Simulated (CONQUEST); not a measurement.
## A series of single points on Tc

System: Tc (P6₃/mmc, 4 atoms in the cell).
Method: Kohn-Sham DFT of a periodic cell, PBE, PseudoDojo NC PBE, no spin polarisation (CONQUEST 1.3).

The 7 runs differ only in the geometry, by an even scaling of the cell at fixed fractional positions. The structure derives from an entry of the Crystallography Open Database.

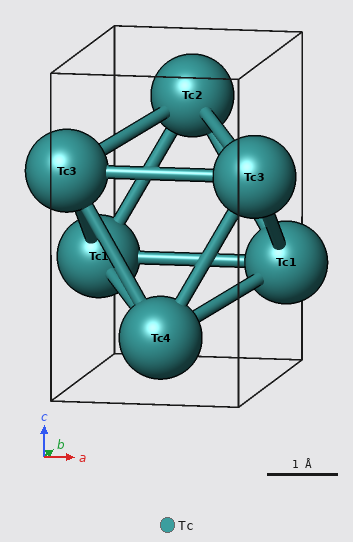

Figure 1. The structure of run 4 (ball-and-stick view of the cell of the calculation, seen slightly off an axis; atoms are numbered from 1 in the order of the input).

### Input of run 4
```
IO.Title Tc
IO.Coordinates coords.dat
IO.FractionalAtomicCoords T
IO.Iprint 2
IO.Iprint_init 1
General.NumberOfSpecies 1
General.PseudopotentialType hamann
AtomMove.TypeOfRun static
AtomMove.FullStress T
Grid.PointsAlongX 32
Grid.PointsAlongY 48
Grid.PointsAlongZ 48
DM.SolutionMethod diagon
Diag.MPMesh T
Diag.GammaCentred T
Diag.MPMeshX 10
Diag.MPMeshY 6
Diag.MPMeshZ 6
Diag.kT 0.00183747
minE.SCTolerance 1e-6
SC.MaxIters 100
IO.AtomChargeOutput T
%block ChemicalSpeciesLabel
1 98.910 Tc
%endblock
```

Command:
```bash
OMP_NUM_THREADS=1 Conquest
```

Lattice vectors (Å) and fractional positions of run 4:
```
   2.740000    0.000000    0.000000
   0.000000    4.398000    0.000000
   0.000000    0.000000    4.745819
Tc  0.000000  0.750000  0.333333
Tc  0.500000  0.750000  0.833333
Tc  0.000000  0.250000  0.666667
Tc  0.500000  0.250000  0.166667
```

Run 3 has the same physical settings and fractional positions; its lattice vectors (Å) are:
```
   2.721610    0.000000    0.000000
   0.000000    4.368482    0.000000
   0.000000    0.000000    4.713967
```

### Results, with one run withheld

| run | volume per atom (Å³) | free energy per atom, from the lowest run given (meV) | pressure (GPa) |
| --- | --- | --- | --- |
| 1 | 13.440 | 126.32 | 34.02 |
| 2 | 13.726 | 74.06 | 24.85 |
| 3 | 14.011 | ? | ? |
| 4 | 14.297 | 12.64 | 9.93 |
| 5 | 14.583 | 0.80 | 3.49 |
| 6 | 14.869 | 0.00 | −2.51 |
| 7 | 15.155 | 8.96 | −7.37 |

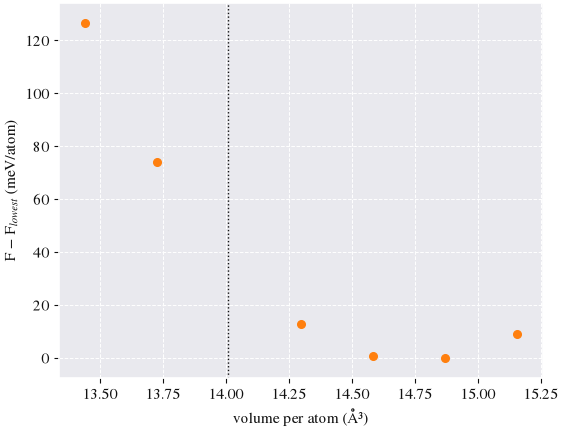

Figure 2. Free energy per atom of the runs given; the dotted line marks run 3.

Fit the runs given and predict run 3.

A cubic polynomial in V^(−2/3) (the Birch–Murnaghan form), fitted to the 6 runs given, misses them by at most 0.06 meV per atom. With x = V^(−2/3) − 0.16955 Å⁻², it reads F = 11.084 + 7360.5 x + 1.1264e+06 x² + 6.1799e+05 x³ (meV per atom). At run 3 it gives 36.70 meV per atom, and the run itself gives 36.83. The slope of the fit gives a pressure −dF/dV of 17.10 GPa there, and the run prints 17.13 GPa. The fit has its minimum at 14.749 Å³ per atom, where V d²F/dV² gives 299 GPa. Cell shape and fractional positions are held, so this is the stiffness under even scaling; the relaxed bulk modulus wasn't computed.

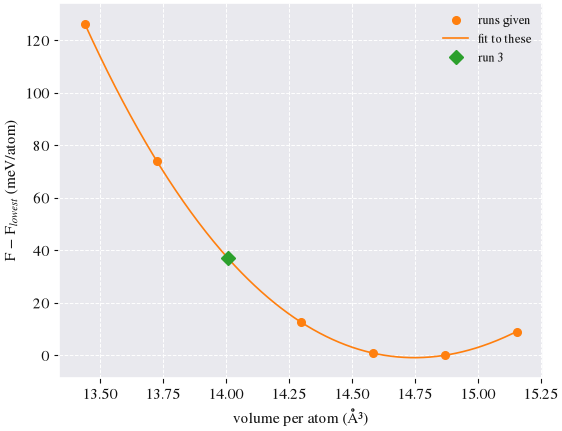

Figure 3. The fit and the withheld run.

### Some lines of the output (run 3)
```
[...]
      Using Fermi-Dirac smearing
          Free Energy (E-TS)               :      -339.353800936196876 Ha
          DFT Total Energy                 :      -339.321501150955555 Ha
          Free Energy (E-TS)               :      -339.337365942171971 Ha
          DFT Total Energy                 :      -339.335962227363666 Ha
          Free Energy (E-TS)               :      -339.337298270379620 Ha
          DFT Total Energy                 :      -339.336024116324779 Ha
          Free Energy (E-TS)               :      -339.337302748508591 Ha
          DFT Total Energy                 :      -339.336028359217664 Ha
          Free Energy (E-TS)               :      -339.337302695411779 Ha
          DFT Total Energy                 :      -339.336028154251323 Ha
      | Free Energy as E-TS      =      -339.337302695411779 Ha
      |* DFT total energy        =      -339.336028154251323 Ha
    force: Average pressure:     17.13105802 GPa
```

Notes: With a small basis of atomic orbitals these values can differ much from converged plane-wave results.

Time and hardware: 7 timed runs behind this (PBE equation of state) needed 74 to 84 s of wall time each (median 75 s), on one thread of AMD EPYC 9B45 (Zen 5). The hosts were shared, so the times are rough.
